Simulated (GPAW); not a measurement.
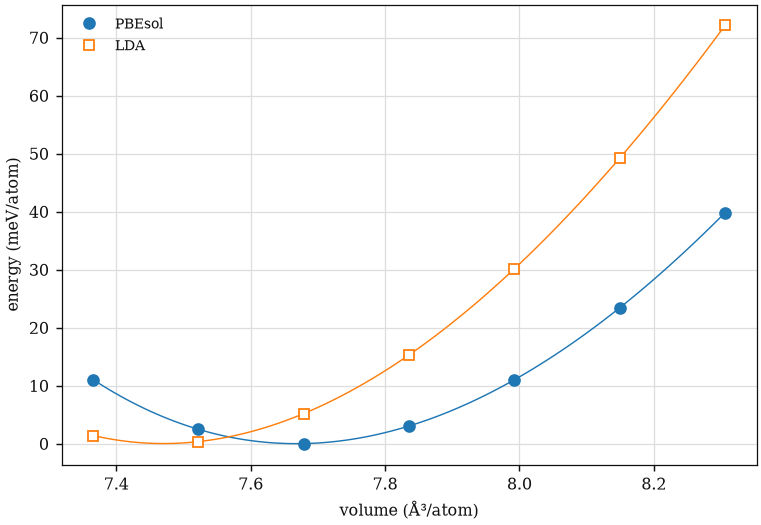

The picture above shows the energy against volume, with one curve for each functional, for CO₂ (space group I-42d).

Method: PAW DFT in plane waves, on a grid or in atomic orbitals, no spin polarisation; energies at scaled volumes of the given cell, shape and fractions fixed, counted from the fit's minimum, third-order Birch-Murnaghan fit (GPAW 26.7.0). All runs: no spin polarisation.

```
       setting        value
        k mesh        6×6×6
   occupations  Fermi–Dirac
smearing width      0.05 eV
   wave cutoff       800 eV
```

Settings that differ: PBEsol: potentials PAW-data-sets-made-by gpaw-setup-for-the-functional; LDA: potentials GPAW-PAW-data-sets-(gpaw-data-1.2.1).

Give the values behind the plot as a table.

PBEsol:
```tsv
volume (Å³/atom)	energy (meV/atom)
7.3655	11.02
7.5222	2.47
7.6789	0.01
7.8356	3.05
7.9924	11.01
8.1491	23.45
8.3058	39.81
```

LDA:
```tsv
volume (Å³/atom)	energy (meV/atom)
7.3655	1.38
7.5222	0.34
7.6789	5.18
7.8356	15.31
7.9924	30.16
8.1491	49.22
8.3058	72.10
```

Caveats: the atomic fractions, and in a volume scan the shape, are frozen while scaling, which makes layered, chain and framework solids too stiff.

Wall-clock times with 6 atoms in the input: LDA equation of state, 5.4 min; PBEsol equation of state, 5.5 min. They ran on one thread of Arm Neoverse V2. Each time covers all that its run computed. The hosts were shared with other jobs, which can slow a run.
